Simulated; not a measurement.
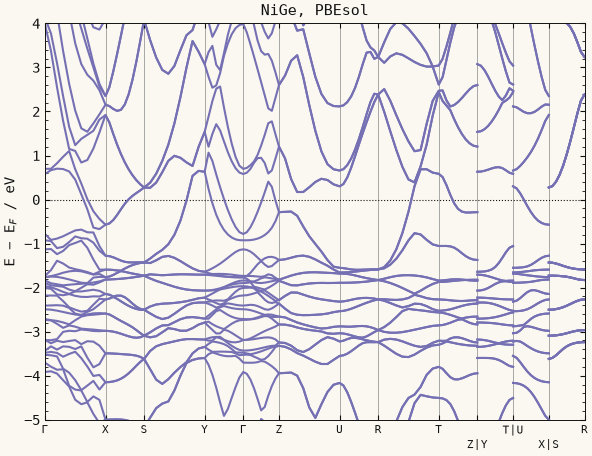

Band structure. Energies are counted from the Fermi level.

> Which Bravais lattice do the labels of the path belong to?

A primitive orthorhombic lattice: the path Γ–X–S–Y–Γ–Z–U–R–T–Z|Y–T|U–X|S–R runs through the special points of its Brillouin zone.

This input was run:

```yaml
crystal:
  lattice:
    - [5.381, 0.0, 0.0]
    - [0.0, 3.428, 0.0]
    - [0.0, 0.0, 5.811]
  atoms:
    - { symbol: Ge, position: [0.312, 0.75, 0.917] }
    - { symbol: Ge, position: [0.688, 0.25, 0.083] }
    - { symbol: Ge, position: [0.188, 0.25, 0.417] }
    - { symbol: Ge, position: [0.812, 0.75, 0.583] }
    - { symbol: Ni, position: [0.495, 0.75, 0.31], spin: 1.0 }
    - { symbol: Ni, position: [0.505, 0.25, 0.69], spin: 1.0 }
    - { symbol: Ni, position: [0.005, 0.25, 0.81], spin: 1.0 }
    - { symbol: Ni, position: [0.995, 0.75, 0.19], spin: 1.0 }
hamiltonian:
  xc: pbesol
  pseudopotentials: { kind: paw }
magnetization:
  spin_polarized: true
kpoints:
  mp_grid: { grid: [5, 8, 5] }
  band_path:
    path:
      - [[0.0, 0.0, 0.0], [0.0, -0.5, 0.0], [-0.5, -0.5, 0.0], [-0.5, 0.0, 0.0], [0.0, 0.0, 0.0], [0.0, 0.0, -0.5], [0.0, -0.5, -0.5], [-0.5, -0.5, -0.5], [-0.5, 0.0, -0.5], [0.0, 0.0, -0.5]]
      - [[-0.5, 0.0, 0.0], [-0.5, 0.0, -0.5]]
      - [[0.0, -0.5, -0.5], [0.0, -0.5, 0.0]]
      - [[-0.5, -0.5, 0.0], [-0.5, -0.5, -0.5]]
    npoints: 10
scf:
  occupations: { method: fermi_dirac, width: 0.05 }
  n_extra_bands: 20
output:
  forces: true
  stress: true
  eigenvalues: true
  fatbands: true
  write_density: true
  write_potential: true
  elf: true
  volumetric_format: npy
```

System: NiGe, space group Pnma, 8 atoms in the cell.

PBEsol, built-in PAW, collinear spin, ferromagnetic start that ends with little or no moment, no spin-orbit coupling, 5×8×5 k mesh, 420 eV cutoff, Fermi-Dirac smearing of 0.05 eV.

> Does this material conduct, going by its bands?

A metal: bands cross the Fermi level along this path.

> Which levels at R lie nearest to the Fermi level?

At R the nearest levels lie 1.59 eV below and 2.39 eV above the Fermi level.

The PAW data sets were made with another functional. The cell is at −3 GPa in this functional. Bands are joined in order of energy, so crossings between the computed points show as kinks or gaps. In reduced coordinates of the cell that was run, X is (0, −0.5, 0), S is (−0.5, −0.5, 0), Y is (−0.5, 0, 0), Z is (0, 0, −0.5), U is (0, −0.5, −0.5), R is (−0.5, −0.5, −0.5) and T is (−0.5, 0, −0.5).

Run time: the PBEsol band structure behind this (8 atoms in its input) took 62 s (wall time) on 4 threads of Arm Neoverse V2, with a peak memory of 1.2 GiB. Command: `dft run input.yaml --threads 4 --pin off --max-ram 11264MiB --backend cpu --events-out ev --progress --plain --runs-dir out`. The host was shared, so the time is rough. The program was a development build.
